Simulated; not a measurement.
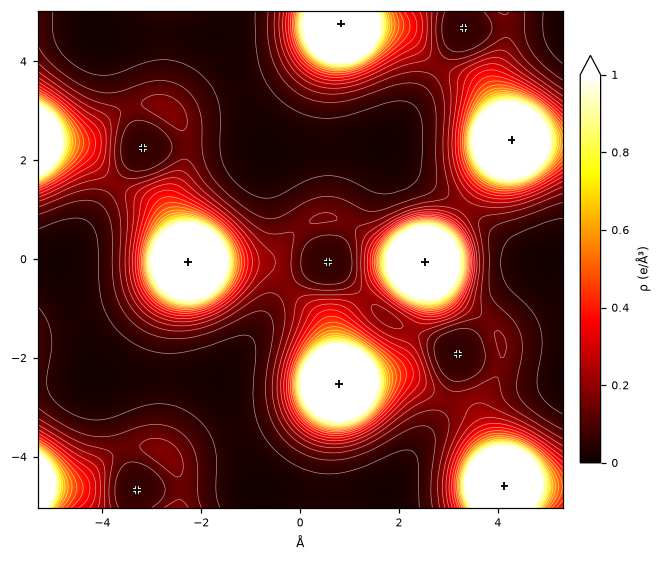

The valence electron density on a plane through atoms (crosses mark nuclei in the plane).

Theory: DFT PBE, scalar-relativistic, plane waves, PAW.

Candidates:
A. Li, a = 3.43 Å, b = 3.43 Å, c = 3.43 Å, α = 90.00°, β = 90.00°, γ = 90.00°. Space group Im-3m; computed without spin polarisation.
B. Zn₁₆CuS₁₆ (cell with a defect), a = 9.43 Å, b = 9.43 Å, c = 9.43 Å, α = 109.47°, β = 109.47°, γ = 109.47°. Spin-polarised.
C. Al₁₆As₁₆O (cell charge −1, with a compensating background) (cell with a defect), a = 9.92 Å, b = 9.92 Å, c = 9.92 Å, α = 109.47°, β = 109.47°, γ = 109.47°. Spin-polarised.

**Which candidate gave the map?**

Candidate C: Al₁₆As₁₆O on the (010) plane of the calculation cell, which holds Al, As and O. Al–O (1.97 Å): the density is about 0.52 e/Å³ at the midpoint. Al–As (2.47 Å): ρ is about 0.46 e/Å³ halfway.

Time and hardware: 3 timed runs behind this took 3.1 to 59 s of wall time each, on 2 to 4 threads of Intel Xeon Platinum 8375C (Ice Lake) or Intel Xeon Platinum 8488C (Sapphire Rapids). The hosts were shared, and the program was a development build.
